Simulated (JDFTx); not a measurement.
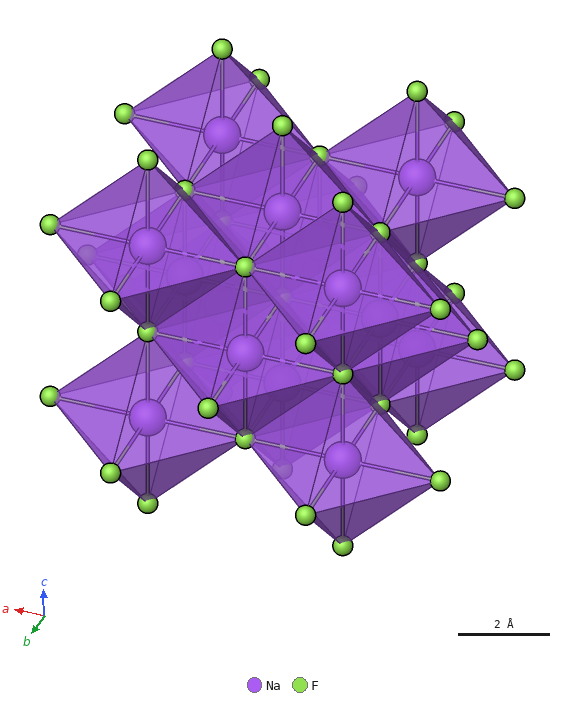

Figure 1. The structure (polyhedral view of the cell 4 times as large as that of the calculation, set on its symmetry axes, seen at an oblique angle; polyhedra are completed across the faces of the cell). An atom can appear more than once, as a periodic image.

**NaF: single-point calculation at one volume of an equation of state**

NaF (Fm-3m, 2 atoms in the cell), computed with Kohn-Sham DFT of a periodic cell, PBEsol, PseudoDojo-SR-PBEsol-0.4.1-standard, no spin polarisation (JDFTx 1.7.0 (patched build)).

The structure derives from an entry of the Crystallography Open Database. It belongs to a series of runs on one base structure; here: volume scaled by 0.98.

Input
```
lattice \
    6.1585320756     3.0792660378     3.0792660378 \
    0.0000000000     5.3334452275     1.7778150758 \
    0.0000000000     0.0000000000     5.0284203831
coords-type Cartesian
ion Na     0.0000000000     0.0000000000     0.0000000000 1
ion F      6.1585320756     3.5556301516     2.5142101916 1

ion-species pseudo/Na.upf
ion-species pseudo/F.upf
elec-cutoff 44 352
elec-ex-corr gga-PBEsol
kpoint-folding 10 10 10
elec-smearing Gauss 0.00091873305
elec-n-bands 14
electronic-SCF nIterations 100 energyDiffThreshold 1e-09
electronic-minimize nIterations 30 energyDiffThreshold 1e-7
forces-output-coords Cartesian

dump-name run.$VAR
dump End Ecomponents EigStats BandEigs Kpoints Forces Stress
```

Launch command:
```bash
jdftx -c 1 -i NaF.in -o NaF.out
```

What the program printed
```
*************** JDFTx 1.7.0 (patched build) ***************

Input parsed successfully to the following command list (including defaults):
[... the input with its defaults ...]

---------- Setting up symmetries ----------

Found 48 point-group symmetries of the bravais lattice
Found 48 space-group symmetries with basis
Applied RMS atom displacement 3.53553e-11 bohrs to make symmetries exact.

---------- Initializing the Grid ----------
R =
[      6.15853      3.07927      3.07927  ]
[            0      5.33345      1.77782  ]
[            0            0      5.02842  ]
unit cell volume = 165.164
G =
[    1.02024  -0.589036  -0.416512  ]
[          0    1.17807  -0.416512  ]
[          0          0    1.24953  ]
Minimum fftbox size, Smin = [  56  56  56  ]
Chosen fftbox size, S = [  56  56  56  ]

---------- Initializing tighter grid for wavefunction operations ----------
R =
[      6.15853      3.07927      3.07927  ]
[            0      5.33345      1.77782  ]
[            0            0      5.02842  ]
unit cell volume = 165.164
G =
[    1.02024  -0.589036  -0.416512  ]
[          0    1.17807  -0.416512  ]
[          0          0    1.24953  ]
Minimum fftbox size, Smin = [  40  40  40  ]
Chosen fftbox size, S = [  40  40  40  ]

---------- Exchange Correlation functional ----------
Initalized PBEsol GGA exchange.
Initalized PBEsol GGA correlation.

---------- Setting up pseudopotentials ----------
Width of ionic core gaussian charges (only for fluid interactions / plotting) set to 0

Reading pseudopotential file 'pseudo/Na.upf':
  'Na' pseudopotential, 'PBESOL' functional
  Generated using ONCVPSP code by D. R. Hamann
  9 valence electrons, 3 orbitals, 4 projectors, 1001 radial grid points, with lMax = 1
    2S    l: 0   occupation:  2.0   eigenvalue: -2.079057
    2P    l: 1   occupation:  6.0   eigenvalue: -1.053074
    3S    l: 0   occupation:  1.0   eigenvalue: -0.099413
  Core radius for overlap checks: 1.48 bohrs.

Reading pseudopotential file 'pseudo/F.upf':
  'F' pseudopotential, 'PBESOL' functional
  Generated using ONCVPSP code by D. R. Hamann
  7 valence electrons, 2 orbitals, 5 projectors, 832 radial grid points, with lMax = 2
    2S    l: 0   occupation:  2.0   eigenvalue: -1.092210
    2P    l: 1   occupation:  5.0   eigenvalue: -0.406148
  Core radius for overlap checks: 1.56 bohrs.

Initialized 2 species with 2 total atoms.

Folded 1 k-points by 10x10x10 to 1000 k-points.

---------- Setting up k-points, bands, fillings ----------
Reduced to 47 k-points under symmetry.
Computing the number of bands and number of electrons
Calculating initial fillings.
nElectrons:  16.000000   nBands: 14   nStates: 47

----- Setting up reduced wavefunction bases (one per k-point) -----
average nbasis = 2302.507 , ideal nbasis = 2302.447

---------- Setting up ewald sum ----------
Optimum gaussian width for ewald sums = 1.977847 bohr.
Real space sum over 1331 unit cells with max indices [  5  5  5  ]
Reciprocal space sum over 2197 terms with max indices [  6  6  6  ]

---------- Allocating electronic variables ----------
Initializing wave functions:  linear combination of atomic orbitals
Note: number of bands (14) exceeds available atomic orbitals (9)
Na pseudo-atom occupations:   s ( 2 1 )  p ( 6 )
F pseudo-atom occupations:   s ( 2 )  p ( 5 )
	FillingsUpdate:  mu: +0.297453562  nElectrons: 16.000000
LCAOMinimize: Iter:   0  F: -69.6629287414497753  |grad|_K:       -nan  alpha:  1.000e+00
LCAOMinimize: |grad|_K=-nan. Stopping ...

-------- Electronic minimization -----------
Will mix electronic density at each iteration.
	FillingsUpdate:  mu: +0.297453562  nElectrons: 16.000000
	FillingsUpdate:  mu: +0.286011080  nElectrons: 16.000000
SCF: Cycle:  0   F: -69.504231160827032   dF: +1.587e-01   |Residual|: 4.949e-01   |deigs|: 2.583e-01
	FillingsUpdate:  mu: +0.100000000  nElectrons: 16.000000
SCF: Cycle:  1   F: -69.718782188044315   dF: -2.146e-01   |Residual|: 1.048e-01   |deigs|: 8.921e-02
	FillingsUpdate:  mu: +0.100000000  nElectrons: 16.000000
SCF: Cycle:  2   F: -69.725188669655367   dF: -6.406e-03   |Residual|: 1.834e-02   |deigs|: 1.280e-02
	FillingsUpdate:  mu: +0.100000000  nElectrons: 16.000000
SCF: Cycle:  3   F: -69.725246164723742   dF: -5.750e-05   |Residual|: 7.531e-03   |deigs|: 2.614e-03
	FillingsUpdate:  mu: +0.100000000  nElectrons: 16.000000
SCF: Cycle:  4   F: -69.725298205205974   dF: -5.204e-05   |Residual|: 1.043e-03   |deigs|: 1.270e-03
	FillingsUpdate:  mu: +0.100000000  nElectrons: 16.000000
SCF: Cycle:  5   F: -69.725298637145443   dF: -4.319e-07   |Residual|: 1.560e-04   |deigs|: 1.713e-04
	FillingsUpdate:  mu: +0.100000000  nElectrons: 16.000000
SCF: Cycle:  6   F: -69.725298669778113   dF: -3.263e-08   |Residual|: 1.191e-04   |deigs|: 5.418e-05
	FillingsUpdate:  mu: +0.100000000  nElectrons: 16.000000
SCF: Cycle:  7   F: -69.725298677150363   dF: -7.372e-09   |Residual|: 4.468e-05   |deigs|: 5.480e-05
	FillingsUpdate:  mu: +0.100000000  nElectrons: 16.000000
SCF: Cycle:  8   F: -69.725298678426100   dF: -1.276e-09   |Residual|: 2.975e-05   |deigs|: 4.468e-05
	FillingsUpdate:  mu: +0.100000000  nElectrons: 16.000000
SCF: Cycle:  9   F: -69.725298679147329   dF: -7.212e-10   |Residual|: 5.979e-06   |deigs|: 3.894e-05
	FillingsUpdate:  mu: +0.100000000  nElectrons: 16.000000
SCF: Cycle: 10   F: -69.725298679158797   dF: -1.147e-11   |Residual|: 5.221e-06   |deigs|: 2.696e-05
SCF: Converged (|Delta E|<1.000000e-09 for 2 iters).

Setting wave functions to eigenvectors of Hamiltonian

# Stress tensor in Cartesian coordinates [Eh/a0^3]:
[ -2.09817e-05            0            0  ]
[            0 -2.09817e-05            0  ]
[            0            0 -2.09817e-05  ]

# Ionic positions in cartesian coordinates:
ion Na  -0.000000000000000  -0.000000000025000   0.000000000025000 1
ion F   6.158532075600001   3.555630151625000   2.514210191575000 1

# Forces in Cartesian coordinates:
force Na   0.000000000000000   0.000000000000000  -0.000000000000000 1
force F  -0.000000000000000  -0.000000000000000   0.000000000000000 1

# Energy components:
   Eewald =      -42.1000133201701487
       EH =       22.4723667779204561
     Eloc =      -64.9889963940944710
      Enl =      -17.4811145911218411
      Exc =      -12.2476580807090993
 Exc_core =        0.5792032490954836
       KE =       44.0409136799208198
-------------------------------------
     Etot =      -69.7252986791587972

IonicMinimize: Iter:   0  F: -69.725298679158797  |grad|_K:  8.968e-43
IonicMinimize: Converged (|grad|_K<1.000000e-04).

#--- Lowdin population analysis ---
# oxidation-state Na +0.785
# oxidation-state F -0.738

Dumping 'run.eigStats' ...
	eMin: -1.681595 at state 0 ( [ +0.000000 +0.000000 +0.000000 ] spin 0 )
	HOMO: +0.035299 at state 0 ( [ +0.000000 +0.000000 +0.000000 ] spin 0 )
	mu  : +0.100000
	LUMO: +0.266326 at state 0 ( [ +0.000000 +0.000000 +0.000000 ] spin 0 )
	eMax: +1.006464 at state 24 ( [ +0.000000 +0.300000 +0.500000 ] spin 0 )
	HOMO-LUMO gap: +0.231026
	Optical gap  : +0.231026 at state 0 ( [ +0.000000 +0.000000 +0.000000 ] spin 0 )
Done!
```

Results in brief

| quantity | value |
| --- | --- |
| outcome | converged |
| space group (tolerance 0.01 Å) | Fm-3m (225) |
| electrons treated | 16 |
| free energy | −1897.3220 eV |
| gap on the k-point mesh | 6.29 eV |
| pressure | 0.62 GPa |
| largest force (length of the vector) | under 0.001 eV/Å |
| hardware | 1 thread of Intel Xeon (Granite Rapids), 96 GiB of memory available, shared host |
| wall time | 27 s |
| peak memory | 0.12 GiB |
